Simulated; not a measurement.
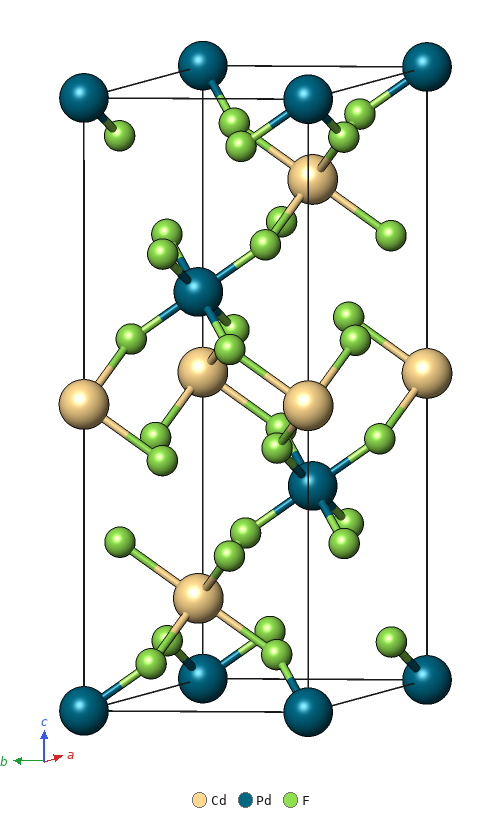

The crystal in a ball-and-stick representation, seen from a general direction. Atoms at the boundary of the conventional unit cell (the box) are drawn once for each face, edge or corner they touch.

The box has a = 5.261 Å, b = 5.261 Å, c = 14.586 Å, α = 90.00°, β = 90.00°, γ = 120.00°.

A stick is drawn for Cd–F up to 2.61 Å, F–Pd up to 2.44 Å (cut-off distances).

The composition is CdPdF6.

### Which Bravais lattice does it have?

Rhombohedral (trigonal R) lattice; the crystal system is trigonal.

### What lies around Cd?

Each Cd has six F in an octahedral arrangement at about 2.3 Å.

### In how many dimensions do the bonds extend?

The bonds build a three-dimensional framework.

Starting structure: a structure as deposited in the Crystallography Open Database. The geometry comes from a coarse first relaxation with DFT PBE, scalar-relativistic, plane waves, PAW.

The PBE cell relaxation behind this (8 atoms in its input) took 26 s of wall time on 4 threads of Arm Neoverse V1, with a peak memory of 0.57 GiB. The host was shared, so the time is rough. The program was a development build.
